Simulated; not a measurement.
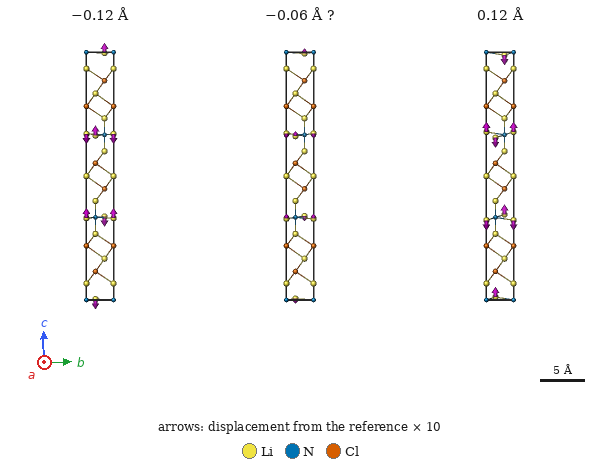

A crystal of Li5NCl2 (R-3m): a normal mode at the zone centre is frozen in with the cell fixed, the amplitude being the largest displacement of an atom. A ball-and-stick model of the conventional cell (3 times the calculation's cell), seen along the a axis. Purple arrows: displacements from the reference. Lengths and directions refer to the drawn axes.

Level of theory: DFT PBE, scalar-relativistic, plane waves, PAW. Set-up: plane-wave cutoff 420 eV; k-point mesh 12 × 12 × 12; occupations gaussian; smearing width 0.05 eV; no spin polarisation. Energies (free energies at the smearing named) are counted from the relaxed crystal.

```json
{"largest displacement (Å)": "−0.12", "E − E(ref) (meV/cell)": "13.3"}
{"largest displacement (Å)": "−0.09", "E − E(ref) (meV/cell)": "8.2"}
{"largest displacement (Å)": "−0.06", "E − E(ref) (meV/cell)": "?"}
{"largest displacement (Å)": "0.00", "E − E(ref) (meV/cell)": "0.0"}
{"largest displacement (Å)": "0.03", "E − E(ref) (meV/cell)": "0.9"}
{"largest displacement (Å)": "0.09", "E − E(ref) (meV/cell)": "11.3"}
{"largest displacement (Å)": "0.12", "E − E(ref) (meV/cell)": "21.8"}
```

> Estimate the missing energy from the other rows, and compare with the calculation.

A straight line between the two neighbours gives 5.5 meV/cell. A cubic through the four nearest rows (−0.12, −0.09, 0.00, 0.03) gives, with Lagrange weights, (−0.3000)(13.3) + (1.0000)(8.2) + (0.5000)(0.0) + (−0.2000)(0.9) = 4.0 meV/cell. The calculation gives 4.1 meV/cell, so the cubic is 0.1 meV/cell too low and the straight line 1.4 meV/cell too high, as the curve bends upwards here.

The whole profile:

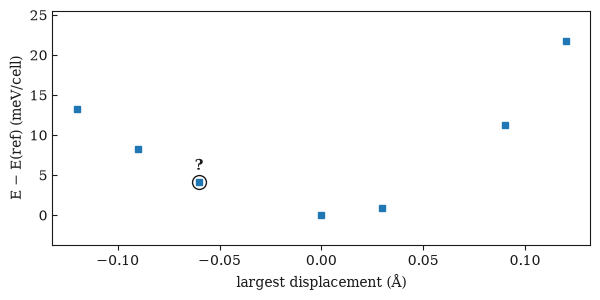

Wall-clock times, where recorded: PBE single point (7 runs, 8 atoms), 11 to 16 s each; PBE phonon run, 5.9 min. They ran on 2 threads of Arm Neoverse V2. Launch command: `dft run input.yaml --threads 2 --pin off --max-ram 5120MiB --backend cpu --events-out ev --progress --plain --runs-dir out`. Each time covers all that its run computed. The hosts were shared, and the program was a development build.
